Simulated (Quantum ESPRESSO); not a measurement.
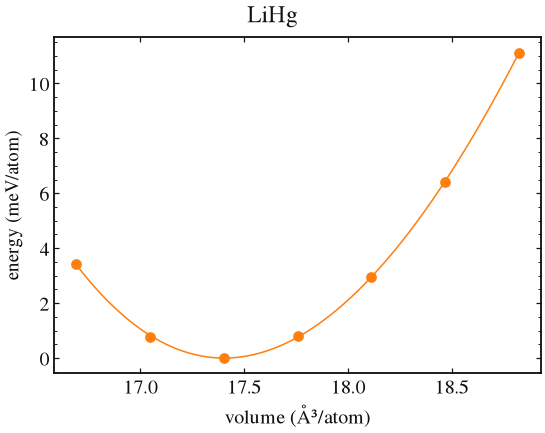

The picture above shows the energy against volume for LiHg, space group Pm-3m (No. 221).

Structure:
```yaml
crystal:
  lattice:
    - [3.28700, 0.00000, 0.00000]
    - [0.00000, 3.28700, 0.00000]
    - [0.00000, 0.00000, 3.28700]
  atoms:
    - { symbol: Hg, position: [0.50000, 0.50000, 0.50000] }
    - { symbol: Li, position: [0.00000, 0.00000, 0.00000] }
```

Method: plane-wave DFT, no spin polarisation; energies at scaled volumes of the given cell, shape and fractions fixed, counted from the fit's minimum, third-order Birch-Murnaghan fit (Quantum ESPRESSO 7.5). Level: PBEsol.

```json
{"setting": "k mesh", "value": "8×8×8"}
{"setting": "occupations", "value": "Fermi–Dirac"}
{"setting": "smearing width", "value": "0.05 eV"}
{"setting": "potentials", "value": "PseudoDojo 0.4.1 SR PBEsol standard"}
{"setting": "wave cutoff", "value": "1007 eV"}
{"setting": "density cutoff", "value": "4027 eV"}
```

From this curve and the settings, what does the calculation give for the pressure at the same points?

The pressure falls from 1.65 GPa at volume 16.69 Å³/atom to −2.41 GPa at 18.82 Å³/atom, and changes sign near 17.38 Å³/atom.

```
volume (Å³/atom)  pressure (GPa)
           16.69            1.65
           17.05            0.71
           17.40           -0.05
           17.76           -0.68
           18.11           -1.29
           18.47           -1.88
           18.82           -2.41
```

Note: spin-orbit coupling left out, heavy elements.

The PBEsol equation of state behind this (2 atoms in its input) took 2.4 min (wall time) on one thread of Arm Neoverse V1. Command: `OMP_NUM_THREADS=1 pw.x -in pw.in > pw.out`. The host was shared with other jobs.
